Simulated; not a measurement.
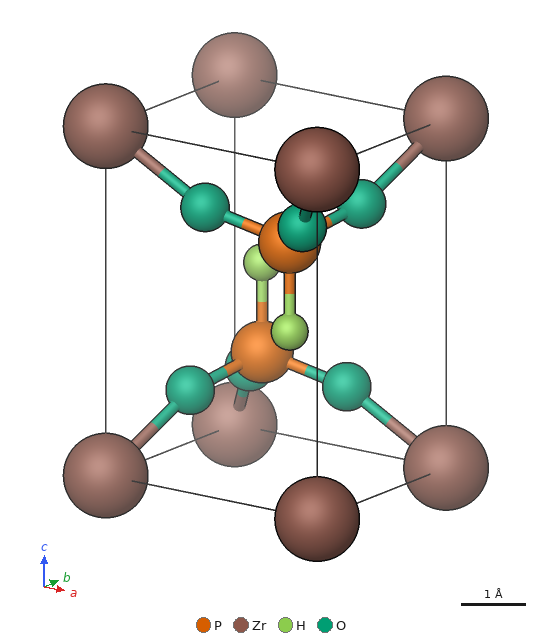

Shown here is a ball-and-stick view of the crystal, taken slightly off an axis. Thin lines show the conventional unit cell, with boundary atoms drawn in all their periodic places. Cell: a = 5.40 Å, b = 5.40 Å, c = 5.56 Å, α = 90.00°, β = 90.00°, γ = 120.00°.

The geometry is that of a structure as deposited in the Crystallography Open Database, scaled to 98.9 % of the listed volume, without relaxation. The program was used for an electronic-structure calculation on it.

Question: State composition, symmetry and coordination.

Answer: It has the composition ZrP2H2O6. The symmetry is that of P-3m1 (No. 164), on a primitive hexagonal lattice. The cell comprises 1 formula unit: 1 Zr, 2 P, 2 H, 6 O. P is linked to three O and one H in a tetrahedral arrangement (about 1.5 Å to O, 1.4 Å to H). Each Zr has six O in an octahedral arrangement at about 2.1 Å. About every H there is one P at about 1.4 Å. The coordination shell of O holds one P and one Zr (about 1.5 Å to P, 2.1 Å to Zr). The contacts within bonding distance build ZrP2H2O6 layers parallel to (001).

Method used: unnamed code, DFT, PAW plane waves, r2SCAN. It ran with E_cut = 500 eV, a 6×6×5 grid in reciprocal space, Methfessel-Paxton smearing of 0.066 eV, no spin polarisation.

Question: Does it come out as a metal, or with a gap?

Answer: An insulator at this level, with a gap of 5.05 eV on the k-mesh.

Question: What net charge does each kind of atom have (Bader)?

Answer: Zr +2.85 e; P +3.70 e; H -0.55 e; O -1.52 e.

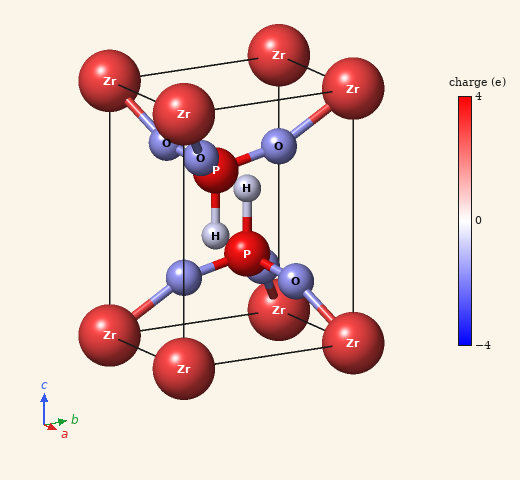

The atoms coloured by those charges. The run's cell of 11 atoms is drawn.

Question: Is this the optimised geometry for these settings?

Answer: No. The largest force is 0.66 eV/Å. The pressure is 3.6 GPa. The stress isn't hydrostatic: its largest component is 5.8 GPa in size.

Cost: the run behind this (11 atoms in its input) took 2.9 min on one thread (processor not recorded). The program was a development build.
